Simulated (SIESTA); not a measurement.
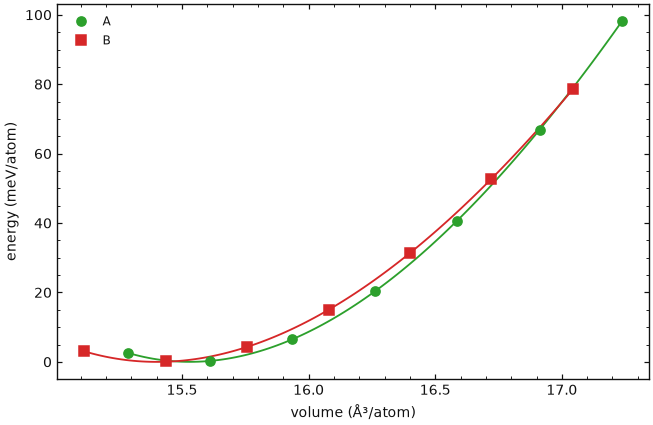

The figure compares two calculations of the energy against volume, each curve from its own zero. The first is for TiPt, space group Pm-3m (No. 221).

The cell holds 2 atoms.

Calculation (SIESTA 5.4.2): DFT in numerical atomic orbitals with pseudopotentials, no spin polarisation; energies at scaled volumes of the given cell, shape and fractions fixed, counted from the fit's minimum, third-order Birch-Murnaghan fit. Level: PBEsol.

- k mesh: 8×8×8
- occupations: Fermi–Dirac
- smearing width: 0.05 eV
- potentials: PseudoDojo 0.4 standard, converted to PSML, two zetas on semicore shells
- program settings: basis DZP, mesh cutoff 800 Ry

In the second, Pt is replaced by Pd on all its sites, which gives TiPd in the same structure.

Question: Which of A and B is the second calculation, and what did the change do?

Answer: B. The equilibrium volume falls from 15.53 to 15.40 Å³/atom (−0.8 %) and the bulk modulus falls from 208 to 176 GPa (−15 %).

For TiPt, limits of the calculation: mulliken charges of long orbitals; short basis over semicore shells; spin-orbit coupling left out, heavy elements.

For TiPd, limits of the calculation: mulliken charges of long orbitals.

V0 and the bulk modulus come from third-order Birch–Murnaghan fits.

Cost: of two timed runs behind this (PBEsol equation of state; inputs of 2 atoms), the shorter needed 5.4 min of wall time and the longer 10 min, on one thread of AMD EPYC 9R45 (Zen 5) or Arm Neoverse V1. The hosts were shared with other jobs, which can slow a run.
